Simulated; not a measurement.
## Run report: SnO, single-point calculation (part 2 of 2)

SnO (slab, 8 atoms in the cell); DFT, PBE, dispersion d3bj, plane waves, PAW, PAW set soft_1, spin-polarised; cutoff 420 eV, 7×7×1 k-mesh, Gaussian smearing of 0.05 eV, collinear spins. The structure derives from a Materials Project entry. Some settings of this run were made unusual or wrong on purpose.

Geometry of the input (Å; fractional positions):
```
3.8202  0.0000  0.0000
0.0000  3.8202  0.0000
0.0000  0.0000  22.2261
Sn 0.7500  0.2500  0.2025
O  0.2500  0.2500  0.2556
O  0.7500  0.7500  0.2556
Sn 0.2500  0.7500  0.3088
Sn 0.6250  1.2500  0.4978
O  0.1250  1.2500  0.5509
O  0.6250  1.7500  0.5509
Sn 0.1250  1.7500  0.6041
```

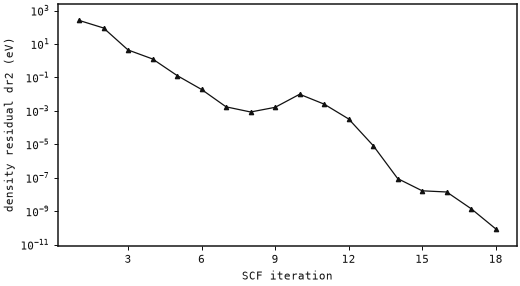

Fig. 1: Convergence of the self-consistent field: density residual dr2 against the SCF iteration. The residual comes down, with one marked jump up, by a factor of about 6, at step 10.

```
WARN: the starting moments were not kept: the SCF closed with an absolute magnetisation of 5.0e-6 μB, where they sum to 40 μB in size (8 sites). That is at most 0.1 of that sum. Measured as dr2_m measures the in/out step, that magnetisation stands 7.6e-13 eV from none, at or under the dr2_threshold of 1.0e-7 eV: it is no larger than a step whose dr2_m would equal this threshold. The system may hold no moment; this SCF shows only that its start led to no more than that. To try another start: raise the starting moments (crystal.atoms[].spin, magnetization.per_species, magnetization.initial_magnetization, or on a non-collinear deck that types none of these the spinor_matrix: blocks that start its atoms; where the total moment is fixed, keep their sum and leave initial_magnetization as it is; typed ones take the place of any that the run laid by itself, positive ones on a crystal's lanthanoids without a Hubbard term where scf.initial_density.shell_occupations: [] is typed) or, if the notice of its spin-set hold's release reads "site moments contracting" or "site moments show no strong build", lengthen the hold (scf.mixing.spin_hold: { on: { confirm: 4 } }). Each may lead to a state that holds a moment. A second SCF, from the converged charge density, with the starting moments and any scf.initial_density.shell_occupations laid on it anew, would have followed, and was not run: the deck does not ask for one (magnetization.retry_lost_moments is false, the default). To let it run, set magnetization.retry_lost_moments: true and run the deck again, where that key's refused combinations let it; where memory then withholds it, that run's warning says so.
SCF converged after 18 iterations
Magnetization: 0.0000 μB (40.0000 up, 40.0000 down)
Absolute magnetization: 0.0000 μB (∫|ρ↑−ρ↓|, with the PAW one-centre terms)
Spin contamination: 0.0000 ħ² per cell (⟨S²⟩ above its minimum at these occupations)
Per-site moments (μB) at R_I (Å): [(-7.616369408877741e-8, 0.9264645486138561), (2.0785628430722423e-7, 0.9264645486138559), (1.8673620756710854e-7, 0.9264645486138559), (-9.537315594955454e-8, 0.9264645486138559), (-9.592034208014825e-8, 0.9264645486138561), (1.8455661720548306e-7, 0.9264645481315497), (2.0835910657470294e-7, 0.9264645481315497), (-7.61464125772505e-8, 0.9264645481315497)]
Free energy (F): -26368.144006 eV
Harris-Foulkes:  -26368.144006 eV  (|F-HF|=4.37e-11)
Internal energy: -26368.144006 eV  (E = F + TS)
E sigma→0 (E₀):  -26368.144006 eV
Fermi energy:    2.292141 eV
Dipole field:    D = -0.000001 V/Å  (p = -0.000001 e·Å, saw-weighted, corrected)
Work function:   Φ+ = 3.8579 eV   Φ− = 3.8579 eV
Levels:          The Fermi level and band energies are counted from a zero that moves with the ramp; work functions are not
--- Per-component energies (eV) ---
  E_band       = -991.160730
  E_kinetic    = 1341.591550
  E_local      = -40136.978489  (includes V_loc(G=0)·N_el)
  E_nonlocal   = 789.968810
  E_hartree    = 19580.386756
  E_xc         = -787.961641
  E_vxc        = -683.242771  (∫ρ·V_xc dr)
  E_paw        = -18126.226186  (= ΣΔE_a)
  E_vpaw       = -1463.277975  (= ΣTr[D̂ρ^β])
  E_aug_tail   = 0.004183  (compensation charges beyond the density's cutoff)
  E_efield     = 0.000000  (sawtooth field / dipole correction)
  E_vefield    = 0.000000  (∫n·V_field dr)
  E_ewald      = 10972.310572
  E_disp       = -1.239561  (pairwise vdW)
  E_smearing   = -0.000000  (= −TS)
  E_closure    = -0.000000  (closes the sum)
  Σ components = -26368.144006   (vs F -26368.144006, Δ=0.00e0)
--- Forces (eV/Å), atoms counted from 1 ---
  atom   1  Sn    -0.00177872     0.00000000     0.01806710
  atom   2  O      0.00345185     0.00000000     0.01127993
  atom   3  O     -0.01013926     0.00000000     0.01137555
  atom   4  Sn    -0.00621083     0.00000000     0.08482086
  atom   5  Sn     0.00621082     0.00000000    -0.08482264
  atom   6  O      0.01013923     0.00000000    -0.01137357
  atom   7  O     -0.00345187     0.00000000    -0.01127794
  atom   8  Sn     0.00177872     0.00000000    -0.01807121
  max |Σ_I F_I| component: 1.93e-6 eV/Å
--- Band table (eV; the first three rows and the last of 32) ---
  k-point 0 ↑: bands = ["-19.8271", "-19.8271", "-19.4680", "-19.4679", "-19.4244", "-19.4244", "-19.4242", "-19.4241", "-19.4148", "-19.4147", "-19.3824", "-19.3824", "-19.3781", "-19.3778", "-19.3491", "-19.3488", "-19.3428", "-19.3428", "-19.3425", "-19.3424", "-17.8916", "-17.8911", "-15.3929", "-15.3929", "-6.1818", "-6.1012", "-3.8910", "-3.8906", "-3.8892", "-3.8888", "-3.1238", "-2.8101", "-1.3108", "-1.3097", "-0.9046", "-0.9044", "-0.9038", "-0.9037", "0.4412", "0.9682", "3.5981", "3.9330", "3.9420", "4.8381", "5.9050", "6.2844", "6.3122", "6.4010", "6.4471", "6.4714", "7.7188", "8.0913", "8.1245", "8.3465", "8.4197", "9.2333", "9.2691", "10.0990", "10.6613", "10.7566", "10.8593", "11.3942", "11.4776", "11.8164", "12.0612", "12.7371", "13.6675", "14.6416", "14.8057", "14.8152", "14.9029", "15.0539"]
  k-point 1 ↑: bands = ["-19.8177", "-19.8177", "-19.4680", "-19.4679", "-19.4270", "-19.4269", "-19.4238", "-19.4235", "-19.4189", "-19.4189", "-19.4086", "-19.4084", "-19.3797", "-19.3796", "-19.3715", "-19.3714", "-19.3433", "-19.3431", "-19.3344", "-19.3344", "-17.7296", "-17.7291", "-15.4883", "-15.4882", "-6.1263", "-6.0564", "-3.8892", "-3.8819", "-3.7638", "-3.7624", "-3.3299", "-3.1280", "-1.5413", "-1.5232", "-1.0812", "-1.0807", "-0.9301", "-0.8033", "0.4942", "0.9830", "4.0661", "4.3422", "4.3492", "5.1541", "5.5965", "5.6897", "6.1645", "6.4921", "6.6168", "6.6927", "6.8827", "7.3224", "7.9622", "8.1906", "8.3960", "9.5590", "9.6480", "10.6898", "11.1115", "11.1737", "11.5000", "11.5381", "12.0059", "12.0634", "12.1895", "13.3438", "13.3712", "13.7657", "13.8596", "14.4085", "14.5892", "14.6159"]
  k-point 2 ↑: bands = ["-19.7916", "-19.7916", "-19.5597", "-19.5595", "-19.4329", "-19.4328", "-19.4281", "-19.4280", "-19.4232", "-19.4232", "-19.4204", "-19.4204", "-19.3722", "-19.3720", "-19.3546", "-19.3546", "-19.3460", "-19.3460", "-19.3306", "-19.3305", "-17.3188", "-17.3183", "-15.7753", "-15.7752", "-5.9428", "-5.8977", "-4.0246", "-3.9623", "-3.7311", "-3.7085", "-3.3995", "-3.3985", "-1.9397", "-1.9343", "-1.5553", "-1.5550", "-0.8072", "-0.5278", "0.5656", "0.9037", "4.3578", "4.6469", "4.6902", "4.8560", "5.3007", "5.7366", "6.2305", "6.3651", "6.8416", "6.9966", "7.1061", "7.4042", "8.3076", "8.4533", "8.5714", "10.1433", "10.1566", "10.4399", "10.6987", "10.9487", "11.3550", "11.9069", "11.9453", "12.0309", "12.4149", "12.5609", "13.3712", "13.5710", "14.0450", "14.0890", "14.3141", "14.3639"]
  k-point 15 ↓: bands = ["-19.7620", "-19.7617", "-19.7478", "-19.7474", "-19.4344", "-19.4343", "-19.4338", "-19.4337", "-19.4020", "-19.4019", "-19.4011", "-19.4011", "-19.3391", "-19.3385", "-19.3362", "-19.3356", "-19.3229", "-19.3229", "-19.3213", "-19.3212", "-16.3425", "-16.3421", "-16.2127", "-16.2123", "-6.6465", "-6.6448", "-6.5147", "-6.5119", "-3.2622", "-3.2402", "-3.0295", "-3.0164", "-0.5190", "-0.5170", "-0.2860", "-0.2860", "-0.0635", "-0.0063", "0.1595", "0.2181", "3.6556", "3.8733", "3.9398", "4.2380", "5.6054", "5.7420", "6.0943", "6.3719", "7.1767", "7.4141", "7.7901", "7.8261", "8.0353", "8.0921", "8.6303", "8.8692", "9.5920", "9.9594", "10.4617", "10.7674", "10.8536", "10.9339", "11.3527", "11.4513", "11.6279", "11.8874", "12.2520", "12.3130", "12.4017", "12.8800", "13.0283", "13.1307"]
```

### Outcome

| quantity | value |
| --- | --- |
| outcome | converged |
| electrons treated | 80 |
| free energy | −26368.1440 eV |
| Fermi energy | 2.292 eV |
| gap on the k-point mesh | 2.61 eV |
| net moment of the cell | 0.00 μB |
| integrated absolute moment | 0.00 μB |
| largest force (length of the vector) | 0.085 eV/Å |
| wall time | 56 s (CPU time 1.8 min) |
| peak memory | 0.92 GiB |

The input was spoiled on purpose: a spin that needn't suit the system (`magnetization`). It hardly changed the energy here: the run converged to that of the sound run within 1 meV per atom. Notes on the run: starting moments were lost or changed.
